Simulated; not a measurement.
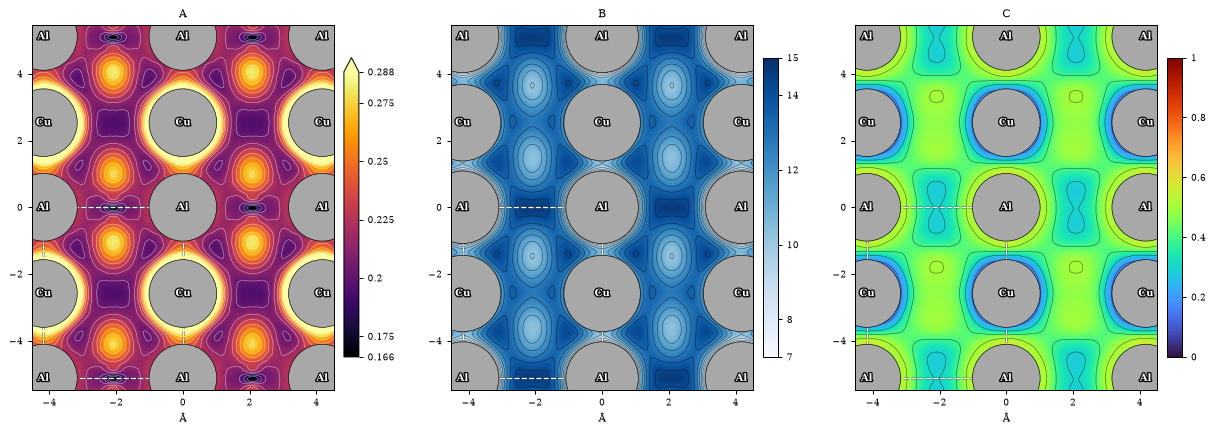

AlCu: 3 fields on the (100) plane of the conventional cell, with unlabelled colour scales. Grey discs cover the atomic cores.

Space group R3m; a structure from a database of computed crystals, not necessarily the ambient phase; changed on purpose from its base cell (all Al atoms moved +0.025 Å, as atom 1 along Cartesian [1 1 1]); computed without spin polarisation.

Method: DFT PBEsol, scalar-relativistic, plane waves, PAW.

```
Al Cu
1.0
     2.95600   -2.95600    0.00000
     0.00000    2.95600   -2.95600
     2.95600    2.95600    2.95600
Al Cu
3 3
Direct
  0.00000 0.00000 0.00488
  0.66667 0.33333 0.33822
  0.33333 0.66667 0.67155
  0.33333 0.66667 0.16667
  0.00000 0.00000 0.50000
  0.66667 0.33333 0.83333
```

Which field does each panel show? The fields are: electron localisation function, electrostatic potential energy of an electron and valence pseudo-density.

Panel A: valence pseudo-density. Panel B: electrostatic potential energy of an electron (low next to the atoms, rising into the space between them). Panel C: electron localisation function. From the grid: Al–Cu (2.53 Å): the density is about 0.28 e/Å³ at the midpoint; the ELF is about 0.45 at the midpoint. Al–Cu (2.58 Å): the density is about 0.26 e/Å³ at the midpoint; the ELF is about 0.45 at the midpoint.

Timing: the PBEsol single point behind this (2 atoms in its input) needed 9.8 s on one thread of AMD EPYC 9R45 (Zen 5), with a peak memory of 0.63 GiB. Launch command: `dft run input.yaml --threads 1 --pin off --max-ram 2560MiB --backend cpu --events-out ev --progress --plain --runs-dir out`. The host was shared, and the program was a development build.
